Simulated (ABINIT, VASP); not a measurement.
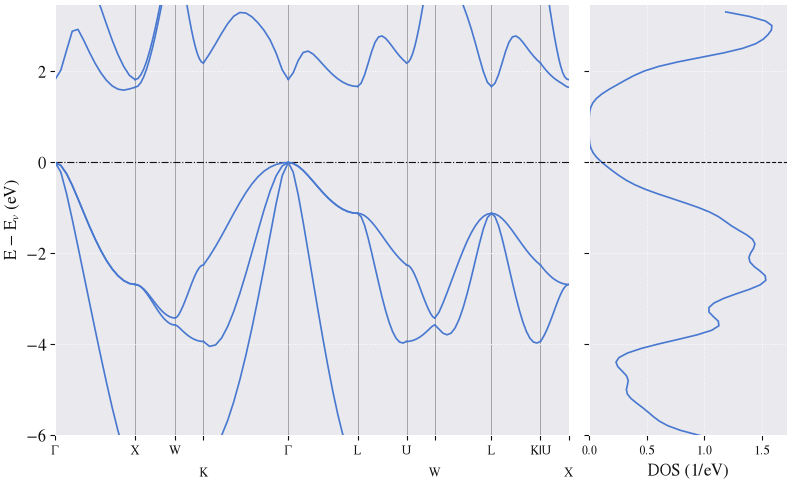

Band structure and density of states. Energies are counted from the top of the valence band. The DOS curve is built from the levels of the k mesh with Gaussians 0.55 eV wide, which also blur the band edges; ripples of that width can come from the mesh.

### Which of these calculations gave it?
A. rocksalt AgBr, space group Fm-3m, 2 atoms in the primitive cell (cubic a = 5.843 Å); PBE
B. zincblende GaP, space group F-43m (No. 216), 2 atoms in the primitive cell (cubic a = 5.451 Å); PBE
C. rocksalt LaSb, space group Fm-3m, 2 atoms in the primitive cell (cubic a = 6.490 Å); BP86

B. A semiconductor. The gap along this path is 1.59 eV and indirect, from the valence-band top at Γ to the conduction-band bottom between Γ and X; the smallest direct gap is 1.83 eV, at Γ. At X the lowest conduction band lies only 0.06 eV higher. Three bands meet at the valence-band top at Γ: it is triply degenerate (spin aside). The direct gaps are 2.79 eV at L, 4.33 eV at X and 4.44 eV at U. A face-centred cubic lattice: the path Γ–X–W–K–Γ–L–U–W–L–K|U–X runs through the special points of its Brillouin zone.

Method: PBE, VASP PAW PBE potentials, release 64 (Ga_d, P), no spin polarisation, no spin-orbit coupling, 10×10×10 k mesh, 520 eV cutoff, Gaussian smearing of 0.02 eV (VASP 6.6.1).

Measured GaP has its conduction bottom near X; the order of its valleys hangs on the functional and the volume. LDA, GGA and most meta-GGA functionals understate gaps. The cell was derived from a database entry in an earlier step, so it needn't be the measured one.

Wall times: BP86 band structure in ABINIT, 4.3 min on one thread. Between them, the runs used one thread of various AMD EPYC, Arm Neoverse and Intel Xeon processors. Each time covers all that its run computed. The hosts were shared with other jobs, which can slow a run.
